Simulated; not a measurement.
RbMnF3

```xyz
5
Lattice="4.1461 0.0000 0.0000 0.0000 4.1461 0.0000 0.0000 0.0000 4.1461" Properties=species:S:1:pos:R:3 pbc="T T T"
Rb    0.0000    0.0000    0.0000
Mn    2.0730    2.0730    2.0730
F     0.0000    2.0730    2.0730
F     2.0730    2.0730    0.0000
F     2.0730    0.0000    2.0730
```

Space group Pm-3m; a cell that goes back to a database of computed crystals (as listed there, or changed since), not necessarily the ambient phase; computed pressure about 4 GPa in this cell; spin-polarised.

The calculation used Kohn-Sham DFT of a periodic cell, PBEsol, built-in PAW.

The density is the valence pseudo-density of a PAW calculation; it isn't the true density close to the nuclei.

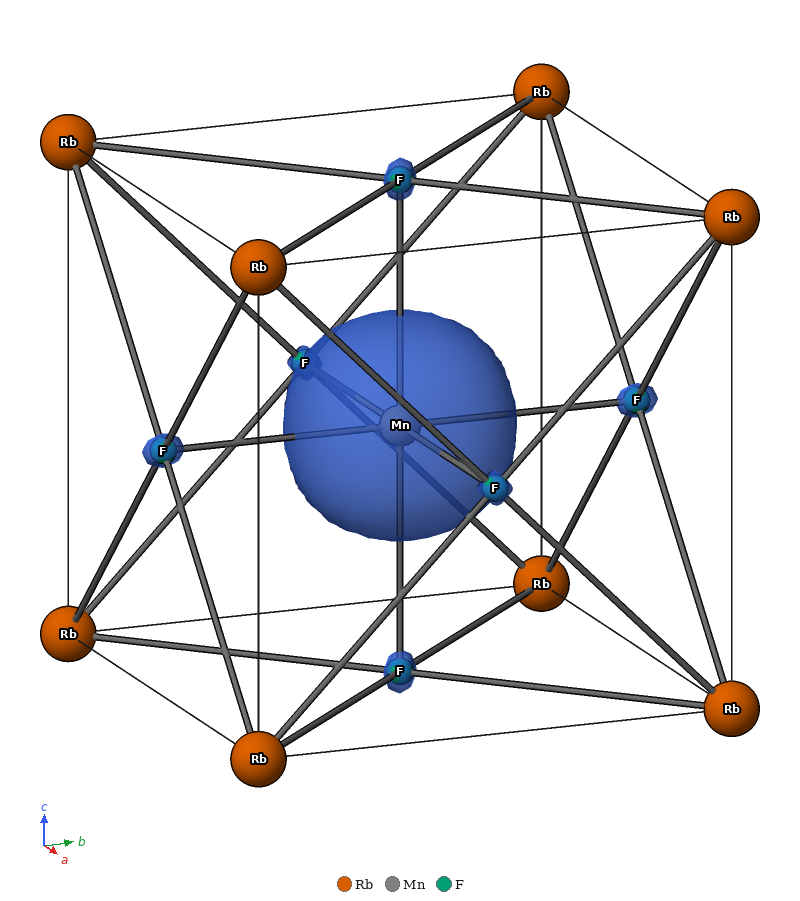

Figure 1. Isosurfaces of the spin density at +0.2 (blue) and −0.2 e/Å³ (red), seen slightly off an axis. Sticks mark near contacts.

**Describe the spin distribution.**

The largest spin moments sit on Mn: +4.1 μB in one cell of 5 atoms, with smaller moments on F (up to +0.08 μB): parallel main moments, as the calculation's own cell holds one site of this kind. The cell of the calculation (5 atoms) carries 5.0 μB of net spin moment. Only one sign reaches the isovalue.

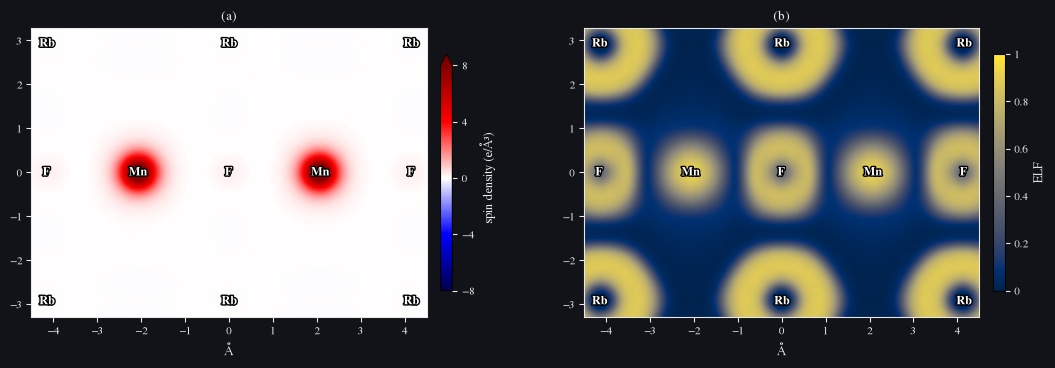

Figure 2. (a) spin density; (b) ELF on the (101) plane of the conventional cell.

**What do the fields say about this system?**

The plane passes through Rb, Mn and F nuclei. Mn–F (2.07 Å): the ELF peaks at about 0.80 in the valence shell of F, 0.6 Å from its nucleus, and is about 0.10 at the midpoint: no localised pair shows between them. Rb–F (2.93 Å): the ELF is about 0.05 at the midpoint (an ionic contact with no shared pair). The features right at Rb and Mn lie inside the PAW spheres, where the map follows smoothed inner orbitals and isn't to be read closely.

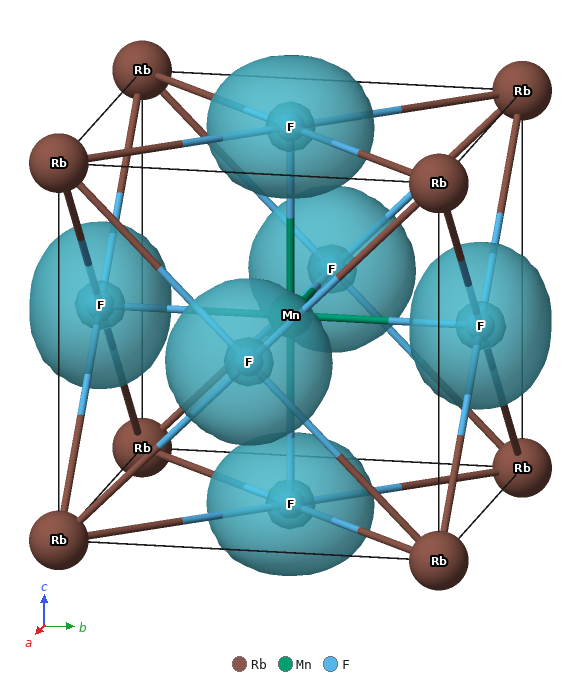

Figure 3. Isosurface of the ELF at 0.65 (cyan), seen slightly off an axis. Core shells and regions of very low density are left out. Sticks mark near contacts.

**Identify the bonds, lone pairs and shells in this picture.**

The surface consists of three regions wrapped around F (the valence shell of each), counted in one cell of 5 atoms. Regions shared between cells count once.

**Does the calculation give a band gap?**

It is gapped, with a Kohn–Sham gap of 1.3 eV at the computed k-points (the band edges may lie off the mesh, which would make the gap smaller).

Time and hardware: a run of the PBEsol single point behind this (5 atoms in its input) needed 5.1 s of wall time on one thread of Intel Xeon at 2.3 GHz, with a peak memory of 0.43 GiB. Command: `dft run input.yaml --threads 1 --pin off --max-ram 3584MiB --backend cpu --events-out ev --progress --plain --runs-dir out`. The host was shared, so the time is rough. The program was a development build.
